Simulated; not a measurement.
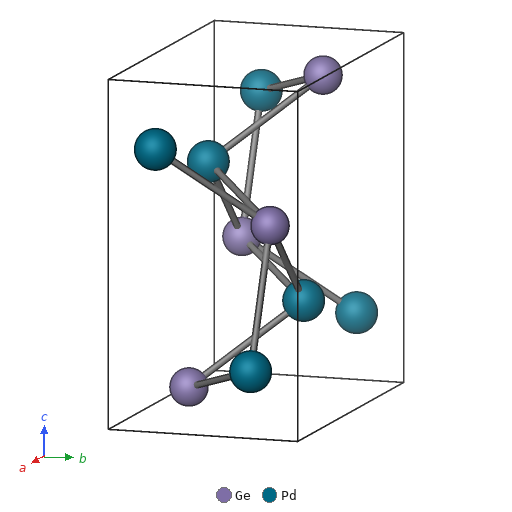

System: GePd, space group Pnma (No. 62). The picture shows the conventional cell.

Structure:
```
CELL_PARAMETERS angstrom
5.87412 0.00000 0.00000
0.00000 3.55819 0.00000
0.00000 0.00000 6.34567
ATOMIC_POSITIONS crystal
Ge 0.81390 0.75000 0.57706
Ge 0.18610 0.25000 0.42294
Ge 0.68610 0.25000 0.07706
Ge 0.31390 0.75000 0.92294
Pd 0.99659 0.75000 0.19043
Pd 0.00341 0.25000 0.80957
Pd 0.50341 0.25000 0.69043
Pd 0.49659 0.75000 0.30957
```

Input of one of the runs behind the figure:
```
crystal:
  lattice:
    - [5.8535865859, 0.0, 0.0]
    - [0.0, 3.5708631265, 0.0]
    - [0.0, 0.0, 6.3297870051]
  atoms:
    - { symbol: Ge, position: [0.8143921809, 0.75, 0.5776211589] }
    - { symbol: Ge, position: [0.1856078191, 0.25, 0.4223788411] }
    - { symbol: Ge, position: [0.6856078191, 0.25, 0.0776211589] }
    - { symbol: Ge, position: [0.3143921809, 0.75, 0.9223788411] }
    - { symbol: Pd, position: [0.9961717487, 0.75, 0.1904033389] }
    - { symbol: Pd, position: [0.0038282513, 0.25, 0.8095966611] }
    - { symbol: Pd, position: [0.5038282513, 0.25, 0.6904033389] }
    - { symbol: Pd, position: [0.4961717487, 0.75, 0.3095966611] }
basis:
  ecutwfc: 420
kpoints:
  mp_grid: { grid: [6, 10, 6] }
hamiltonian:
  xc: pbe
scf:
  occupations: { method: gaussian, width: 0.1 }
output:
  forces: true
  stress: true
  eigenvalues: true
relax:
  adjacent_minimum: "off"
  f_tol: 0.005
  max_steps: 80
  cell: { stress_tol: 0.05 }
```

Launched with:
```bash
dft run input.yaml --threads 2 --pin off --max-ram 5120MiB --backend cpu --events-out ev --progress --plain --runs-dir out
```

Calculation: third-order Birch-Murnaghan fit to density functional energies at scaled volumes of the given relaxed cell, shape and atoms relaxed at each volume (as far as symmetry leaves them free); energies count from the fitted minimum; plane waves with PAW datasets, Γ-centred k mesh. Level: PBE, no spin polarisation.

```
       setting     value
   wave cutoff    420 eV
        k mesh    6×10×6
   occupations  Gaussian
smearing width    0.1 eV
```

Describe the result: the energy above the minimum and pressure against volume. The volume takes the values 14.590, 15.087, 15.584, 16.082, 16.579, 17.076, 17.574, 18.237 Å³/atom.

A third-order Birch–Murnaghan fit gives V0 = 16.58 Å³/atom, B0 = 122 GPa and B′ = 5.3. The energy above the minimum is 118.4 meV/atom at volume 14.590 Å³/atom and 51.7 meV/atom at 18.237 Å³/atom; the lowest computed point is at volume 16.579 Å³/atom (0.0 meV/atom). The pressure falls from 21.77 GPa at volume 14.590 Å³/atom to −8.97 GPa at 18.237 Å³/atom, and changes sign near 16.58 Å³/atom. The solid is metallic at every point.

| volume (Å³/atom) | energy above the minimum (meV/atom) | pressure (GPa) |
| --- | --- | --- |
| 14.590 | 118.4 | 21.77 |
| 15.087 | 62.2 | 14.76 |
| 15.584 | 25.8 | 8.89 |
| 16.082 | 6.0 | 4.05 |
| 16.579 | 0.0 | 0.00 |
| 17.076 | 5.4 | −3.35 |
| 17.574 | 20.2 | −6.09 |
| 18.237 | 51.7 | −8.97 |

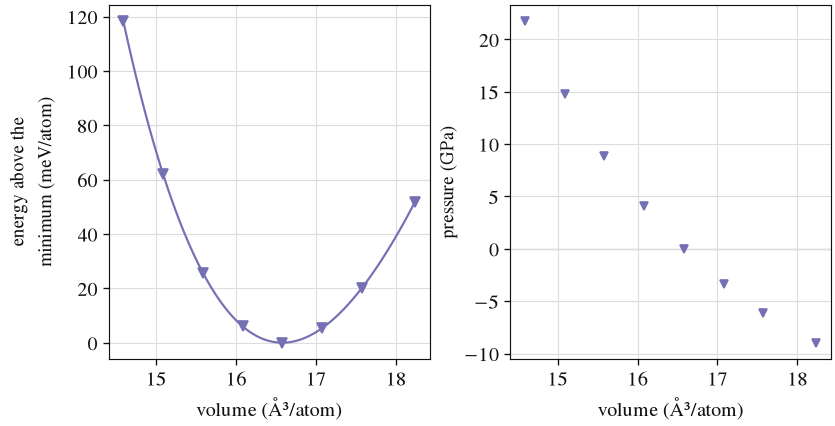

Wall-clock times with 8 atoms in the input, where recorded: PBE fixed-volume relaxation (7 runs), 85 s to 2.6 min each; PBE cell relaxation, 1.9 min. They ran on 2 threads of Arm Neoverse V2. The times give a sense of scale, and aren't a controlled comparison. The hosts were shared with other jobs. The program was a development build.
